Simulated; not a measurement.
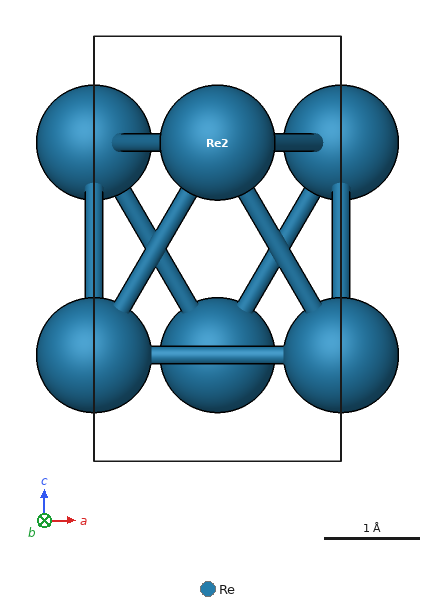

**Figure 1.** The input geometry of the first run (ball-and-stick view of the cell 2 times as large as that of the calculation, set on its symmetry axes, along the b axis; atoms are numbered from 1 in the order of the input). Near neighbours in the crystal (not all of them lie inside the picture): Re has 12 Re at 2.60 to 2.85 Å.

# Re: a changed input and its effect

System: Re (Cmcm, 2 atoms in the cell).
Method of the first run: DFT LDA, scalar-relativistic, plane waves, PAW, no spin polarisation.

The structure derives from a Materials Project entry. Text and figures count atoms from 1; the logs count them from 0 in places.

**The input, the first run**
```yaml
crystal:
  lattice:
    - [2.5994161958, 0.0, 0.0]
    - [-1.2997080979, 2.538542647, 0.0]
    - [0.0, 0.0, 4.47357663]
  atoms:
    - { symbol: Re, position: [0.3333333333, 0.6666666667, 0.25] }
    - { symbol: Re, position: [0.6666666667, 0.3333333333, 0.75] }
basis:
  ecutwfc: 420
kpoints:
  mp_grid: { grid: [21, 21, 12] }
hamiltonian:
  xc: lda
scf:
  occupations: { method: gaussian, width: 0.15 }
output:
  forces: true
  stress: true
  eigenvalues: true
```

Hardware: 1 thread of an x86-64 CPU, shared host.

**Output, shortened to warnings, some set-up lines, iterations and results (the first run)**
```
Basis set: ecut = 420 eV, 583 PW (Γ)
Symmetry: 8 space group operations
k-points: 847 of 5292
Initial density: superposition of atomic densities (neutral atoms: chi_scale 0, normalization atom), corrected by the library's trained network
[...]
SCF iter   1: F=—  HF=-21215.038525 eV  |F-HF|=—  |Δ(HF+E_count)|=         —  Δρ=9.83e-3  dr2=1.13e-2  ethr=1.77e-3  ⟨swp⟩=5.1  Hψ=71526  notcnv=0
SCF iter   2: F=—  HF=-21215.038192 eV  |F-HF|=—  |Δ(HF+E_count)|=   3.33e-4  Δρ=5.79e-3  dr2=4.16e-3  ethr=3.77e-5  ⟨swp⟩=1.3  Hψ=23882  notcnv=0
SCF iter   3: F=—  HF=-21215.037744 eV  |F-HF|=—  |Δ(HF+E_count)|=   4.48e-4  Δρ=3.27e-4  dr2=1.25e-5  ethr=1.39e-5  ⟨swp⟩=2.1  Hψ=21321  notcnv=0
SCF iter   4: F=—  HF=-21215.037740 eV  |F-HF|=—  |Δ(HF+E_count)|=   3.38e-6  Δρ=9.29e-5  dr2=1.86e-6  ethr=4.18e-8  ⟨swp⟩=2.0  Hψ=27175  notcnv=0
SCF iter   5: F=-21215.037740 eV  HF=-21215.037740 eV  |F-HF|=6.20e-9  |Δ(HF+E_count)|=   7.67e-7  Δρ=1.37e-5  dr2=1.96e-8  ethr=6.19e-9  ⟨swp⟩=3.0  Hψ=29310  notcnv=0
SCF iter   6: F=-21215.037740 eV  HF=-21215.037740 eV  |F-HF|=3.09e-10  |Δ(HF+E_count)|=   3.20e-9  Δρ=2.91e-6  dr2=8.13e-10  ethr=6.54e-11  ⟨swp⟩=2.1  Hψ=52236  notcnv=0
SCF 1 converged in 6 iterations: F = -21215.037740 eV  dr2 = 8.13e-10
SCF converged after 6 iterations
Free energy (F): -21215.037740 eV
Harris-Foulkes:  -21215.037740 eV  (|F-HF|=3.09e-10)
Internal energy: -21215.017092 eV  (E = F + TS)
E sigma→0 (E₀):  -21215.027416 eV
Entropy (-TS):   -0.020648 eV (-10.324 meV/atom)
Fermi energy:    23.656508 eV
--- Per-component energies (eV) ---
  E_band       = -156.000715
  E_kinetic    = 1084.562031
  E_local      = -1543.215921  (includes V_loc(G=0)·N_el)
  E_nonlocal   = 108.127395
  E_hartree    = 550.827807
  E_xc         = -802.247981
  E_vxc        = -610.022197  (∫ρ·V_xc dr)
  E_paw        = -16803.710409  (= ΣΔE_a)
  E_vpaw       = -297.107241  (= ΣTr[D̂ρ^β])
  E_aug_tail   = -0.000145  (compensation charges beyond the density's cutoff)
  E_ewald      = -3809.998021
  E_core_change = 0.638152  (= ΣΔE_core)
  E_smearing   = -0.020648  (= −TS)
  E_closure    = 0.000000  (closes the sum)
  Σ components = -21215.037740   (vs F -21215.037740, Δ=0.00e0)
--- Forces (eV/Å), atoms counted from 1 ---
  atom   1  Re     0.00000000     0.34233725     0.00000000
  atom   2  Re     0.00000000    -0.34233725     0.00000000
  max |Σ_I F_I| component: 0.00e0 eV/Å
--- Stress (GPa, compression-positive) ---
       15.515030       0.000000       0.000000
        0.000000     -26.479863       0.000000
        0.000000       0.000000     -10.891980
  P = ⅓ Tr σ = -7.2856 GPa (-72.856 kbar)
```

The input of the second run differs as follows (lines with − go, lines with + come):
```diff
-    - [2.5994161958, 0.0, 0.0]
-    - [-1.2997080979, 2.538542647, 0.0]
+    - [2.6823762872, 0.0, 0.0]
+    - [-1.3411881436, 2.4666971004, 0.0]
```

Predict how the results change.

With the same functional and potentials, the second run lies 86.9 meV per atom lower. The pressure goes from −7.29 to −11.16 GPa. The largest force goes from 0.342 to 0.178 eV/Å. The volume per atom goes from 14.76 to 14.80 Å³. The number of SCF iterations is the same. The plane waves at Γ go from 583 to 575.

**Output, shortened to warnings, some set-up lines, iterations and results (the second run)**
```
Basis set: ecut = 420 eV, 575 PW (Γ)
Symmetry: 8 space group operations
k-points: 847 of 5292
Initial density: superposition of atomic densities (neutral atoms: chi_scale 0, normalization atom), corrected by the library's trained network
[...]
SCF iter   1: F=—  HF=-21215.213128 eV  |F-HF|=—  |Δ(HF+E_count)|=         —  Δρ=9.98e-3  dr2=1.32e-2  ethr=1.77e-3  ⟨swp⟩=5.1  Hψ=71666  notcnv=0
SCF iter   2: F=—  HF=-21215.212268 eV  |F-HF|=—  |Δ(HF+E_count)|=   8.60e-4  Δρ=5.89e-3  dr2=4.79e-3  ethr=4.41e-5  ⟨swp⟩=1.3  Hψ=23721  notcnv=0
SCF iter   3: F=—  HF=-21215.211582 eV  |F-HF|=—  |Δ(HF+E_count)|=   6.87e-4  Δρ=3.09e-4  dr2=1.21e-5  ethr=1.60e-5  ⟨swp⟩=2.0  Hψ=21328  notcnv=0
SCF iter   4: F=—  HF=-21215.211577 eV  |F-HF|=—  |Δ(HF+E_count)|=   5.05e-6  Δρ=8.53e-5  dr2=1.43e-6  ethr=4.02e-8  ⟨swp⟩=2.0  Hψ=26983  notcnv=0
SCF iter   5: F=-21215.211576 eV  HF=-21215.211576 eV  |F-HF|=4.90e-9  |Δ(HF+E_count)|=   6.08e-7  Δρ=1.56e-5  dr2=2.25e-8  ethr=4.78e-9  ⟨swp⟩=3.0  Hψ=30020  notcnv=0
SCF iter   6: F=-21215.211576 eV  HF=-21215.211576 eV  |F-HF|=5.46e-11  |Δ(HF+E_count)|=   2.32e-9  Δρ=2.30e-6  dr2=5.27e-10  ethr=7.51e-11  ⟨swp⟩=2.2  Hψ=51403  notcnv=0
SCF 1 converged in 6 iterations: F = -21215.211576 eV  dr2 = 5.27e-10
SCF converged after 6 iterations
Free energy (F): -21215.211576 eV
Harris-Foulkes:  -21215.211576 eV  (|F-HF|=5.46e-11)
Internal energy: -21215.192423 eV  (E = F + TS)
E sigma→0 (E₀):  -21215.201999 eV
Entropy (-TS):   -0.019153 eV (-9.577 meV/atom)
Fermi energy:    23.485365 eV
--- Per-component energies (eV) ---
  E_band       = -157.978686
  E_kinetic    = 1083.490465
  E_local      = -1540.432943  (includes V_loc(G=0)·N_el)
  E_nonlocal   = 108.018136
  E_hartree    = 548.773511
  E_xc         = -801.956461
  E_vxc        = -609.661478  (∫ρ·V_xc dr)
  E_paw        = -16803.589775  (= ΣΔE_a)
  E_vpaw       = -296.940096  (= ΣTr[D̂ρ^β])
  E_aug_tail   = -0.000152  (compensation charges beyond the density's cutoff)
  E_ewald      = -3810.133356
  E_core_change = 0.638152  (= ΣΔE_core)
  E_smearing   = -0.019153  (= −TS)
  E_closure    = 0.000000  (closes the sum)
  Σ components = -21215.211576   (vs F -21215.211576, Δ=0.00e0)
--- Forces (eV/Å), atoms counted from 1 ---
  atom   1  Re     0.00000000     0.17758721    -0.00000000
  atom   2  Re    -0.00000000    -0.17758721     0.00000000
  max |Σ_I F_I| component: 0.00e0 eV/Å
--- Stress (GPa, compression-positive) ---
        0.683436       0.000000      -0.000000
        0.000000     -21.177716       0.000000
       -0.000000       0.000000     -12.996937
  P = ⅓ Tr σ = -11.1637 GPa (-111.637 kbar)
```

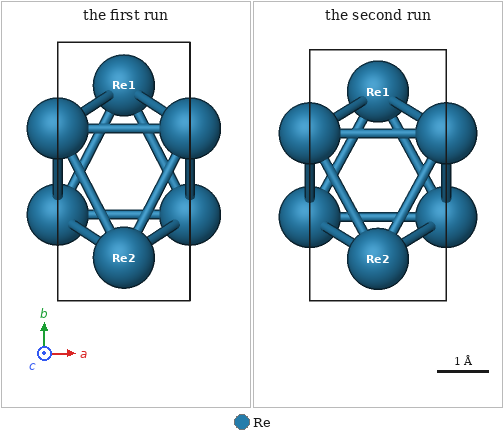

**Figure 2.** The two input geometries at one scale (ball-and-stick view of the cell 2 times as large as that of the calculation, set on its symmetry axes, along the c axis). The atoms keep their places relative to the cell (all moves are under 0.005 Å). The volume changes by +0.3 %, with a 2.599 → 2.682 Å (+3.2 %), b 5.077 → 4.933 Å (−2.8 %), c stays at 4.474 Å. Among the contacts that change: Re1–Re1 2.599 → 2.682 Å, Re1–Re2 2.805 → 2.776 Å.

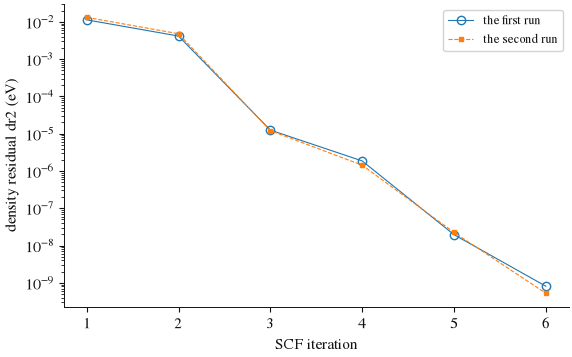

**Figure 3.** Convergence of the two runs: density residual dr2 against the SCF iteration. The first run takes 6 iterations in all, and the second run takes 6.

**The two runs side by side**

| quantity | the first run | the second run |
| --- | --- | --- |
| outcome | converged | converged |
| free energy per atom (eV) | −10607.5189 | −10607.6058 |
| energy per atom, smearing taken to zero (eV) | −10607.5137 | −10607.6010 |
| gap on the mesh (eV) | 0.00 | 0.00 |
| pressure (GPa) | −7.29 | −11.16 |
| volume per atom (Å³) | 14.76 | 14.80 |
| largest force (eV/Å) | 0.342 | 0.178 |
| SCF iterations | 6 | 6 |
| irreducible k-points | 847 | 847 |
| plane waves at Γ | 583 | 575 |
| wall time (shared host) | 12 s | 9.9 s |

For both runs: Spin–orbit coupling is left out, which matters for Re.
